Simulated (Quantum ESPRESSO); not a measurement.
**Ni: projected density-of-states run (part 2 of 2)**

Continued. System: Ni (Fm-3m, 1 atom in the cell). Method: Kohn-Sham DFT of a periodic cell, PBEsol, GBRV 1.5 PBEsol, no spin polarisation (Quantum ESPRESSO 7.5); cutoff 612.26 eV, 11×11×11 k-mesh, fermi-dirac of 0.05 eV. The structure derives from a Materials Project entry.

Geometry of the input (Å; fractional positions):
```
0.0000  1.7376  1.7376
1.7376  0.0000  1.7376
1.7376  1.7376  0.0000
Ni 0.0000  0.0000  0.0000
```

What the program printed, continued:
```
   -84.4860 -45.1733 -44.9758 -44.9643  13.8020  16.1295  16.4175  17.0363
    18.2609  19.5899  24.6818  38.9326  42.0138  42.0935  48.1596

          k =-0.1928-0.3214 0.3214 (   359 PWs)   bands (ev):

   -84.4902 -45.1482 -44.9750 -44.9570  13.5238  16.2324  16.4405  16.4733
    17.9741  18.8436  27.0303  38.5872  42.4921  43.7657  47.5765

          k =-0.1286-0.2571 0.2571 (   356 PWs)   bands (ev):

   -84.4992 -45.0938 -44.9674 -44.9465  12.4919  15.8452  16.4231  16.6119
    17.5612  18.2341  30.9023  38.6983  43.6909  46.0999  47.4318

          k =-0.0643-0.1928 0.1928 (   360 PWs)   bands (ev):

   -84.5103 -45.0276 -44.9549 -44.9360  11.0675  15.8685  16.5610  16.6877
    17.2711  17.8085  35.3530  39.2653  45.1484  47.6069  47.9518

          k =-0.0000-0.1286 0.1286 (   353 PWs)   bands (ev):

   -84.5199 -44.9721 -44.9400 -44.9289   9.9513  16.0873  16.5279  16.5287
    17.3381  17.5870  39.5203  40.7620  45.2392  47.5704  48.6837

          k = 0.2571 0.0000-0.0000 (   351 PWs)   bands (ev):

   -84.5123 -44.9973 -44.9525 -44.9525  10.7774  15.7264  16.8432  16.8432
    17.0015  17.7421  40.2767  40.4490  40.4490  41.6477  47.6801

          k = 0.3214 0.0643-0.0643 (   353 PWs)   bands (ev):

   -84.5037 -45.0430 -44.9649 -44.9639  11.8082  15.4767  16.6318  17.0207
    17.3772  17.8938  35.9175  39.1033  39.8909  41.9335  46.7688

          k = 0.3857 0.1286-0.1286 (   358 PWs)   bands (ev):

   -84.4938 -45.0971 -44.9789 -44.9748  13.0891  15.3579  16.3132  16.9984
    18.1564  18.2288  31.4625  38.2997  38.4191  41.5750  49.1944

          k = 0.4500 0.1928-0.1928 (   360 PWs)   bands (ev):

   -84.4859 -45.1389 -44.9964 -44.9790  14.0122  15.4989  16.1962  16.8776
    18.3363  19.6244  27.5014  36.6302  38.4824  41.1767  52.2003

          k =-0.1928-0.4500 0.4500 (   366 PWs)   bands (ev):

   -84.4824 -45.1555 -45.0107 -44.9761  14.2950  15.6239  16.3632  16.7797
    18.2719  21.2328  24.8676  35.2880  39.3475  41.2012  51.5965

          k =-0.1286-0.3857 0.3857 (   365 PWs)   bands (ev):

   -84.4844 -45.1429 -45.0159 -44.9672  14.2312  15.7821  16.1492  16.7676
    17.9547  20.4283  26.4276  34.4684  40.9770  41.7861  51.1812

          k =-0.0643-0.3214 0.3214 (   361 PWs)   bands (ev):

   -84.4914 -45.1078 -45.0076 -44.9550  13.5652  15.6646  16.1011  16.8609
    17.4916  19.1701  30.1256  34.2521  43.0113  43.2289  49.7734

          k = 0.0000-0.2571 0.2571 (   361 PWs)   bands (ev):

   -84.5010 -45.0650 -44.9848 -44.9433  12.2595  15.6595  16.3970  17.0228
    17.0485  18.3595  34.1353  34.9334  44.7978  45.8611  47.8373

          k = 0.3857 0.0000-0.0000 (   351 PWs)   bands (ev):

   -84.4972 -45.0651 -44.9791 -44.9791  12.5006  15.1743  16.8392  17.4049
    17.4049  17.9567  37.3852  37.3852  37.6335  39.3805  44.1766

          k = 0.4500 0.0643-0.0643 (   359 PWs)   bands (ev):

   -84.4892 -45.1018 -44.9950 -44.9905  13.3692  14.9660  16.7528  17.5364
    18.1671  18.2225  33.7061  35.5112  36.3750  40.1994  44.8049

          k = 0.5143 0.1286-0.1286 (   361 PWs)   bands (ev):

   -84.4821 -45.1293 -45.0186 -44.9954  14.0977  14.9346  16.5270  17.4432
    18.3643  19.9259  29.6501  33.4502  36.1947  40.4444  48.0298

          k =-0.1286-0.5143 0.5143 (   362 PWs)   bands (ev):

   -84.4783 -45.1355 -45.0461 -44.9923  14.5645  15.0421  16.3175  17.3093
    18.3083  22.3122  26.1237  31.8504  36.9002  40.5906  52.2702

          k =-0.0643-0.4500 0.4500 (   367 PWs)   bands (ev):

   -84.4790 -45.1217 -45.0652 -44.9822  14.8227  15.2349  16.0123  17.1979
    18.0078  22.5713  26.0467  30.8305  38.4235  41.0183  54.1340

          k =-0.0000-0.3857 0.3857 (   367 PWs)   bands (ev):

   -84.4838 -45.1119 -45.0504 -44.9683  14.5496  15.6482  15.6512  17.0916
    17.6396  20.5737  29.1469  30.8831  40.5978  41.8547  52.2311

          k = 0.5143 0.0000-0.0000 (   351 PWs)   bands (ev):

   -84.4833 -45.1261 -45.0036 -45.0036  13.6129  14.6918  17.9846  18.0164
    18.0164  18.1577  32.8068  35.0160  35.0160  38.8344  42.8339

          k = 0.5785 0.0643-0.0643 (   362 PWs)   bands (ev):

   -84.4781 -45.1449 -45.0196 -45.0100  13.8714  14.5907  17.6063  18.0026
    18.3791  19.9563  30.6697  32.2594  34.5218  39.6141  43.9770

          k =-0.0643-0.5785 0.5785 (   362 PWs)   bands (ev):

   -84.4752 -45.1424 -45.0478 -45.0076  14.2077  14.6881  17.0630  17.8522
    18.3719  22.4233  28.4235  29.4117  34.9919  40.1058  47.5156

          k =-0.0000-0.5143 0.5143 (   371 PWs)   bands (ev):

   -84.4755 -45.1176 -45.0810 -44.9973  14.6381  14.9049  16.4393  17.6012
    18.1682  24.8867  25.2782  28.9024  36.3570  40.4679  52.1411

          k = 0.6428-0.0000 0.0000 (   351 PWs)   bands (ev):

   -84.4751 -45.1618 -45.0181 -45.0181  13.7577  14.4154  18.2790  18.4397
    18.4397  20.3137  28.8269  33.6882  33.6882  38.5827  42.4312

          k =-0.0000-0.6428 0.6428 (   361 PWs)   bands (ev):

   -84.4740 -45.1606 -45.0289 -45.0172  13.8734  14.4544  17.9825  18.1939
    18.4623  21.5895  28.1378  31.6436  33.8549  39.4462  43.7627

          k = 0.2571 0.1286 0.0000 (   351 PWs)   bands (ev):

   -84.5092 -45.0226 -44.9613 -44.9432  11.1705  15.7321  16.6005  16.8595
    17.1794  17.8450  37.0095  37.7532  43.7305  44.2134  48.9954

          k = 0.3214 0.1928-0.0643 (   361 PWs)   bands (ev):

   -84.4991 -45.0759 -44.9804 -44.9525  12.4819  15.5684  16.3559  16.9214
    17.4580  18.3123  32.7435  36.7074  41.7041  44.8543  49.0862

          k = 0.3857 0.2571-0.1286 (   359 PWs)   bands (ev):

   -84.4897 -45.1267 -44.9933 -44.9637  13.6728  15.7171  16.1230  16.7910
    17.9408  19.1206  28.5900  36.4897  39.7968  44.2176  48.6425

          k =-0.2571-0.3857 0.5143 (   365 PWs)   bands (ev):

   -84.4842 -45.1572 -44.9993 -44.9716  14.1252  15.8048  16.3929  16.6866
    18.2182  20.4508  25.3558  36.7437  38.4137  43.6398  48.3310

          k = 0.3857 0.1286-0.0000 (   356 PWs)   bands (ev):

   -84.4953 -45.0786 -44.9890 -44.9709  12.8328  15.2478  16.4186  17.4062
    17.5185  18.2965  34.7146  35.2354  38.5203  42.5847  46.3777

          k = 0.4500 0.1928-0.0643 (   358 PWs)   bands (ev):

   -84.4869 -45.1139 -45.0109 -44.9810  13.8896  15.1769  16.1384  17.3421
    17.9931  19.3073  30.6572  34.5823  36.3843  43.2811  48.4790

          k =-0.1928-0.4500 0.5785 (   366 PWs)   bands (ev):

   -84.4810 -45.1359 -45.0292 -44.9876  14.5061  15.2578  16.0501  17.1766
    18.2457  21.1372  26.8847  34.1719  35.2843  43.4093  50.3829

          k =-0.1286-0.3857 0.5143 (   367 PWs)   bands (ev):

   -84.4796 -45.1378 -45.0412 -44.9851  14.7130  15.3023  16.0589  17.0709
    18.1832  22.4698  25.1397  33.0628  36.0711  43.8727  49.8641

          k =-0.0643-0.3214 0.4500 (   360 PWs)   bands (ev):

   -84.4831 -45.1229 -45.0386 -44.9751  14.5337  15.5039  15.7602  17.1226
    17.8748  20.6663  28.0788  32.4145  37.5771  44.9578  48.8941

          k = 0.0000-0.2571 0.3857 (   358 PWs)   bands (ev):

   -84.4903 -45.1007 -45.0156 -44.9624  13.6803  15.4394  16.0044  17.2170
    17.4487  19.2276  31.7164  32.7444  39.5476  46.6857  47.1997

          k = 0.5143 0.1286 0.0000 (   356 PWs)   bands (ev):

   -84.4826 -45.1253 -45.0145 -44.9998  13.8926  14.8160  16.7949  17.9770
    18.0139  19.4056  32.8156  32.8384  33.8422  41.5065  45.1121

          k =-0.1286-0.5143 0.6428 (   358 PWs)   bands (ev):

   -84.4776 -45.1338 -45.0396 -45.0058  14.3202  14.8584  16.5464  17.7393
    18.3135  21.4660  29.1855  31.2563  33.3952  42.4885  47.9279

          k =-0.0643-0.4500 0.5785 (   370 PWs)   bands (ev):

   -84.4759 -45.1208 -45.0708 -45.0018  14.7109  15.0022  16.1997  17.4972
    18.2787  24.1059  25.8536  29.9509  34.2086  43.0582  52.0295

          k = 0.0000-0.3857 0.5143 (   364 PWs)   bands (ev):

   -84.4779 -45.1054 -45.0824 -44.9898  15.0304  15.1536  15.7717  17.3362
    18.0403  22.8037  27.1287  29.7215  35.6661  43.9203  51.3289

          k =-0.0643-0.5785 0.7071 (   361 PWs)   bands (ev):

   -84.4750 -45.1515 -45.0297 -45.0181  13.9956  14.5664  17.4632  18.0993
    18.4393  21.5729  28.9779  31.7365  32.4504  41.0004  44.6527

          k =-0.0000-0.5143 0.6428 (   367 PWs)   bands (ev):

   -84.4741 -45.1385 -45.0529 -45.0150  14.2876  14.7481  16.8728  17.8390
    18.4365  23.4472  28.1188  28.9661  32.8519  42.2462  47.7620

          k =-0.1928-0.4500 0.7071 (   359 PWs)   bands (ev):

   -84.4805 -45.1200 -45.0439 -44.9926  14.5642  15.1858  15.8395  17.5648
    18.0128  20.9549  29.8409  31.2031  34.1986  46.0161  48.1442

          k =-0.1286-0.3857 0.6428 (   368 PWs)   bands (ev):

   -84.4767 -45.1170 -45.0671 -45.0024  14.8804  15.2464  15.7336  17.3951
    18.2600  23.2864  26.6653  31.2085  32.5805  46.7321  48.8732

          k =-0.0643-0.4500 0.7071 (   366 PWs)   bands (ev):

   -84.4747 -45.1239 -45.0607 -45.0176  14.5325  15.0261  16.2455  17.6348
    18.4381  23.6629  28.7582  29.4230  30.7214  45.4020  49.0703

          k = 0.0000-0.3857 0.6428 (   371 PWs)   bands (ev):

   -84.4744 -45.1013 -45.0874 -45.0162  14.7400  15.3272  15.8035  17.4474
    18.4363  25.9330  25.9783  29.0766  31.0623  46.9636  50.6646

     the Fermi energy is    18.3051 ev

!    total energy              =    -343.08406095 Ry
     estimated scf accuracy    <          1.3E-11 Ry
     smearing contrib. (-TS)   =      -0.00237553 Ry
     internal energy E=F+TS    =    -343.08168541 Ry

     The total energy is F=E-TS. E is the sum of the following terms:
     one-electron contribution =    -187.21603779 Ry
     hartree contribution      =     105.53375047 Ry
     xc contribution           =     -35.19586698 Ry
     ewald contribution        =    -226.20353111 Ry

     convergence has been achieved in  12 iterations

     Forces acting on atoms (cartesian axes, Ry/au):

     atom    1 type  1   force =     0.00000000    0.00000000    0.00000000

     Total force =     0.000000     Total SCF correction =     0.000000

     Computing stress (Cartesian axis) and pressure

          total   stress  (Ry/bohr**3)                   (kbar)     P=      -36.95
  -0.00025119   0.00000000   0.00000000          -36.95        0.00        0.00
   0.00000000  -0.00025119  -0.00000000            0.00      -36.95       -0.00
   0.00000000  -0.00000000  -0.00025119            0.00       -0.00      -36.95

=------------------------------------------------------------------------------=
   JOB DONE.
=------------------------------------------------------------------------------=
```

File projwfc.out:
```
This program is part of the open-source Quantum ESPRESSO suite
     for quantum simulation of materials; please cite
         "P. Giannozzi et al., J. Phys.:Condens. Matter 21 395502 (2009);
         "P. Giannozzi et al., J. Phys.:Condens. Matter 29 465901 (2017);
         "P. Giannozzi et al., J. Chem. Phys. 152 154105 (2020);
          URL
     in publications or presentations arising from this work. More details at

     ./tmp/pwscf.save/

     IMPORTANT: XC functional enforced from input :
     Exchange-correlation= PBESOL
                           (   1   4  10   8   0   0   0)
     Any further DFT definition will be discarded
     Please, verify this is what you really want

     G-vector sticks info
     --------------------
     sticks:   dense  smooth     PW     G-vecs:    dense   smooth      PW
     Sum         535     265     91                 8099     2891     609

     Using Slab Decomposition

     Check: negative core charge=   -0.000008

     Optimized tetrahedron method (read from file)
     [opt_tetra]  Optimized tetrahedron method is used.

     Calling projwave ....
     Subspace diagonalization in iterative solution of the eigenvalue problem:
     a serial algorithm will be used

  Problem Sizes
  natomwfc =           13
  nbnd     =           15
  nkstot   =          165
  npwx     =          371
  nkb      =           18

     Atomic states used for projection
     (read from pseudopotential files):

     state #   1: atom   1 (Ni ), wfc  1 (l=0 m= 1)
     state #   2: atom   1 (Ni ), wfc  2 (l=1 m= 1)
     state #   3: atom   1 (Ni ), wfc  2 (l=1 m= 2)
     state #   4: atom   1 (Ni ), wfc  2 (l=1 m= 3)
     state #   5: atom   1 (Ni ), wfc  3 (l=2 m= 1)
     state #   6: atom   1 (Ni ), wfc  3 (l=2 m= 2)
     state #   7: atom   1 (Ni ), wfc  3 (l=2 m= 3)
     state #   8: atom   1 (Ni ), wfc  3 (l=2 m= 4)
     state #   9: atom   1 (Ni ), wfc  3 (l=2 m= 5)
     state #  10: atom   1 (Ni ), wfc  4 (l=0 m= 1)
     state #  11: atom   1 (Ni ), wfc  5 (l=1 m= 1)
     state #  12: atom   1 (Ni ), wfc  5 (l=1 m= 2)
     state #  13: atom   1 (Ni ), wfc  5 (l=1 m= 3)

[... projections at each k point ...]
Lowdin Charges:

     Atom #   1: total charge =  17.9664, s =  2.4353,
     Atom #   1: total charge =  17.9664, p =  7.0603, pz=  2.3534, px=  2.3534, py=  2.3534,
     Atom #   1: total charge =  17.9664, d =  8.4708, dz2=  1.7722, dxz=  1.6422, dyz=  1.6422, dx2-y2=  1.7722, dxy=  1.6422,
     Spilling Parameter:   0.0019

=------------------------------------------------------------------------------=
   JOB DONE.
=------------------------------------------------------------------------------=
```

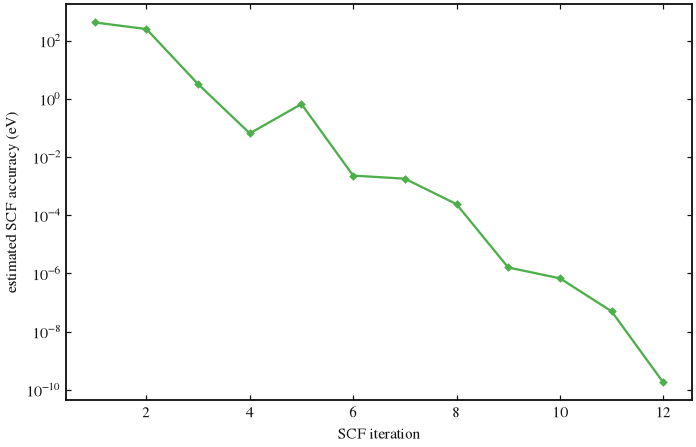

*Convergence of the self-consistent field: estimated SCF accuracy against the iteration.*

The field takes 12 iterations in all.

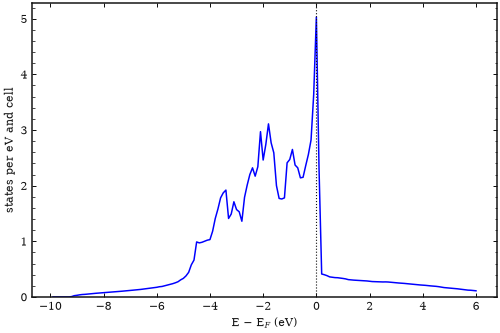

*Density of states from the levels on the mesh of the run, whose fine structure reflects that mesh, with energies from the Fermi level of the run.*

At the top of the window the curve may fall because the computed bands end.

The Quantum ESPRESSO run behind this needed 8.3 s of wall time on 2 MPI ranks of Arm Neoverse V2. The host was shared with other jobs.
